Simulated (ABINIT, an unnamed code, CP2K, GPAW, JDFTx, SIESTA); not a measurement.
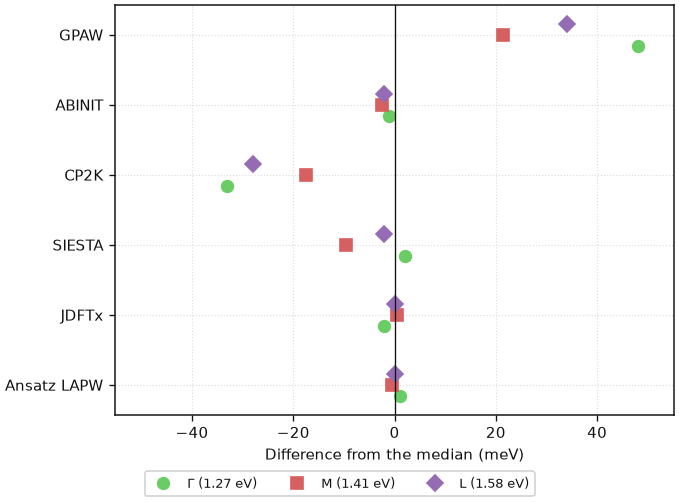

Lowest conduction level at each named k point, counted from the valence-band top at Γ, for wurtzite GaP, space group P6_3mc, 4 atoms in the cell; a = 3.842 Å, c = 6.333 Å (hexagonal axes). Six programs ran PBEsol (no spin polarisation, no spin-orbit coupling) on the same cell and 8×8×4 k mesh. The plot shows each result less the median of the plane-wave and all-electron runs, which the legend gives.

Question: How well do the programs agree?

Answer: The plane-wave and all-electron programs (GPAW, ABINIT, unnamed-code LAPW and JDFTx) agree within 51 meV at these points; their potentials differ as well, also in the shells treated as valence.

| program | kind | valence electrons | Γ (eV) | M (eV) | L (eV) |
| --- | --- | --- | --- | --- | --- |
| unnamed-code LAPW | all-electron | – | 1.275 | 1.408 | 1.584 |
| JDFTx | plane waves | 36 | 1.272 | 1.409 | 1.584 |
| SIESTA | local basis | 36 | 1.276 | 1.399 | 1.582 |
| CP2K | local basis | 36 | 1.241 | 1.391 | 1.556 |
| ABINIT | plane waves | 36 | 1.273 | 1.406 | 1.582 |
| GPAW | plane waves | 16 | 1.322 | 1.430 | 1.618 |

Settings. all-electron LAPW, Fermi-Dirac smearing of 0.05 eV (unnamed code). PseudoDojo-SR-PBEsol-0.4.1-standard with smoothed tails, 1088 eV cutoff, Fermi-Dirac smearing of 0.05 eV (JDFTx). PseudoDojo 0.4 standard (PBEsol files), Fermi-Dirac smearing of 0.05 eV (SIESTA 5.4.2). POTENTIAL_UZH Ga GTH-PBE-q13, P GTH-PBE-q5; TZVP-MOLOPT-PBE-GTH basis, Fermi-Dirac smearing of 0.05 eV (CP2K). JTH PAW PBE v2.0, 544 eV cutoff, Fermi-Dirac smearing of 0.05 eV (ABINIT). PAW data sets generated in the run's folder for this functional, 600 eV cutoff, Fermi-Dirac smearing of 0.05 eV (GPAW 26.7.0).

LDA, GGA and most meta-GGA functionals understate gaps. The usual form of GaP is zincblende. CP2K and SIESTA: the basis of atomic orbitals isn't converged, which shifts gaps and empty levels. GPAW: the potentials hold the d shell of Ga in the core, which widens gaps. ABINIT: the PAW data sets were made with another functional. CP2K: the potentials were made for another functional.

Wall times with 4 atoms in the input: PBEsol single point in the unnamed code, 20 s on 2 threads. The hosts were shared, and the unnamed code was a development build.
